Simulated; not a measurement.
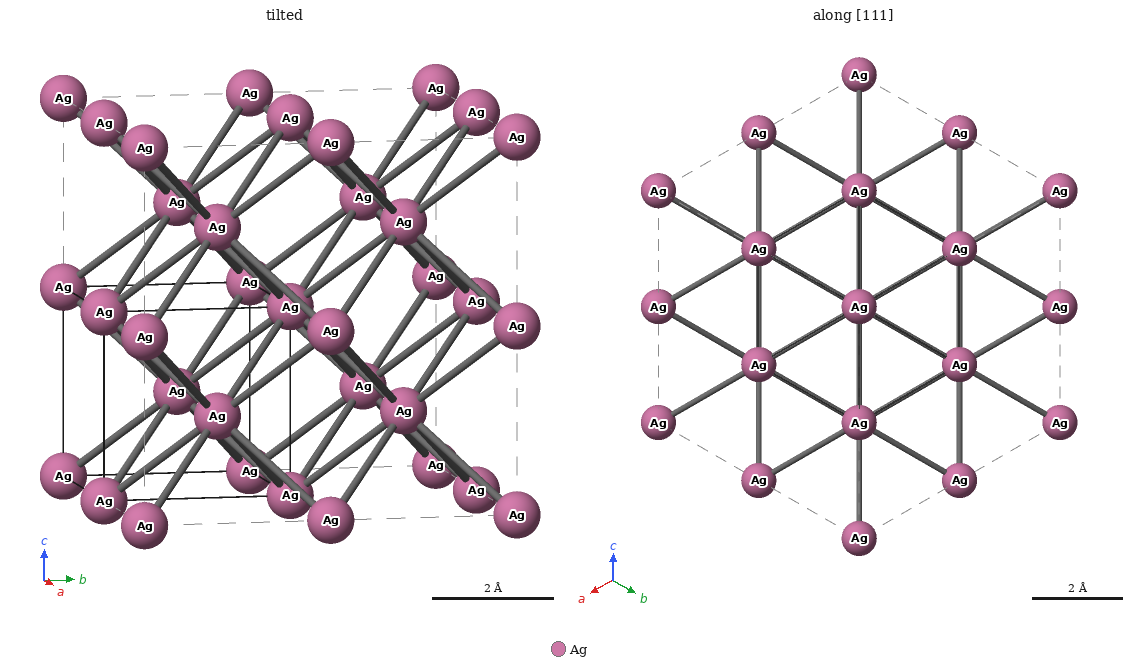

View slightly off an axis and along [111], drawn as a ball-and-stick model. Solid lines give the conventional unit cell, repeated here 2×2×2 times.

- The element is silver.
- The symmetry is that of Im-3m (No. 229), on a body-centred cubic lattice.
- The structure type is body-centred cubic (W type).
- The cell holds two atoms.
- The Ag atoms are each bonded to eight Ag in a cubic arrangement at about 2.7 Å. Not all metal-metal contacts are counted.
- The bonds build a three-dimensional framework.

Its origin is a structure listed in the Materials Project. It was relaxed with the program, DFT r2SCAN, scalar-relativistic, plane waves, PAW under a constraint or pressure on the cell, so some stress remains.

At this level of theory the cell isn't at rest (compressed, at 12 GPa), so its distances can differ from those at equilibrium, the more so the softer the solid.

Cost: the run behind this took 14 s (wall time) on one thread of Intel Xeon Platinum 8488C (Sapphire Rapids), with a peak memory of 0.45 GiB. The host was shared, and the program was a development build.
